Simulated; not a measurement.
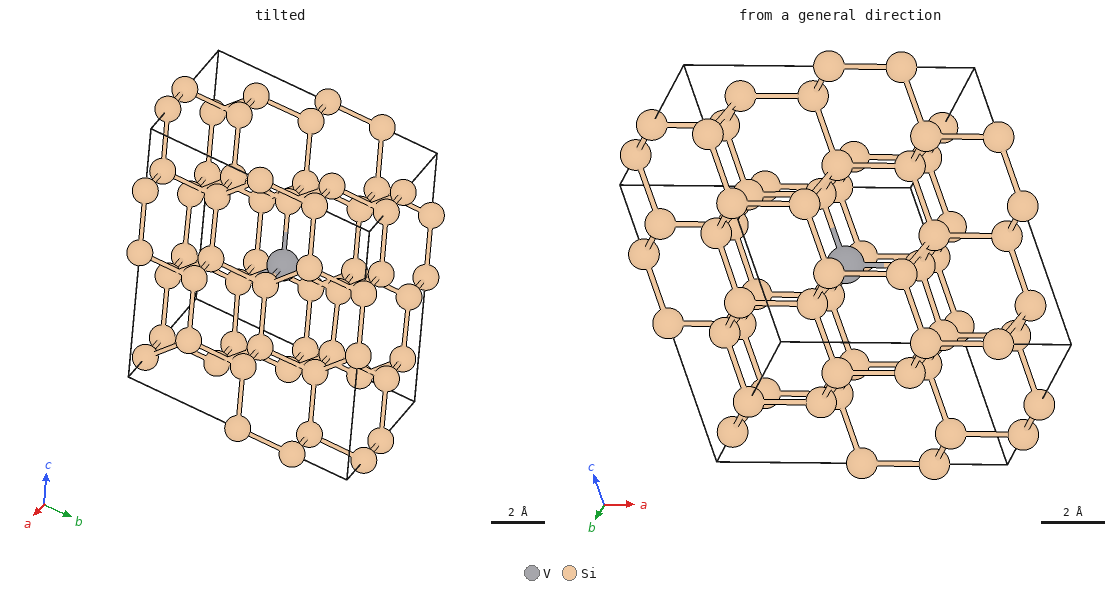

Ball-and-stick drawing of the structure, looking slightly off an axis and from a general direction. Atoms at the boundary of the supercell (the box) are drawn once for each face, edge or corner they touch. The host is Si, in a cell of 32 sites, and the cell is neutral.

### Identify the point defect.

Vanadium on a silicon site (a substitutional impurity). It is bonded to four Si in a tetrahedral arrangement at about 2.4 Å.

The numbers come from an electronic-structure code, DFT PBEsol, scalar-relativistic, plane waves, PAW, using an energy cutoff of 420 eV, a 3×3×3 k-point grid, Gaussian smearing of 0.02 eV, collinear spins.

### Is a magnetic moment found?

Yes, a net moment of 1.0 μB per cell in this solution, though bands are partly filled on the k-mesh, so it needn't be a moment of the defect.

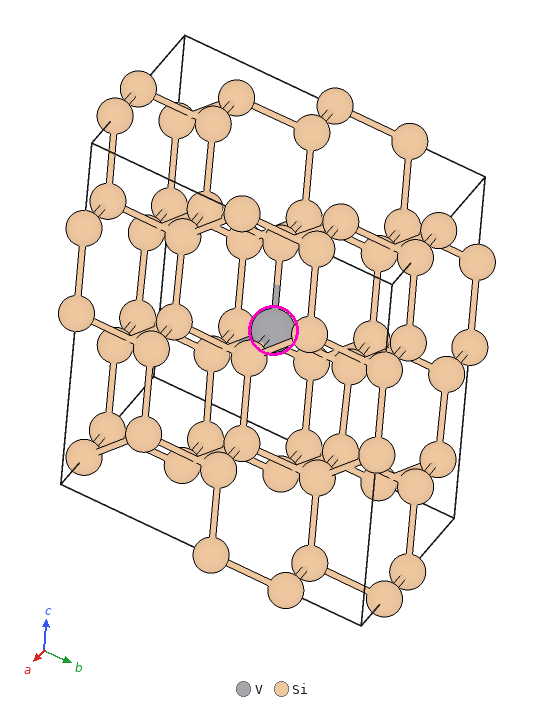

The same cell with a ring at the defect's site.

The atoms were relaxed in the host's cell with DFT PBEsol, scalar-relativistic, plane waves, PAW.

The PBEsol relaxation behind this (32 atoms in its input) took 2.1 min (wall time) on 4 threads of virtual AMD Turin (Zen 5), with a peak memory of 2.6 GiB. Launch command: `dft run input.yaml --threads 4 --pin off --max-ram 10240MiB --backend cpu --events-out ev --progress --plain --runs-dir out`. The machine was shared, and the program was a development build.
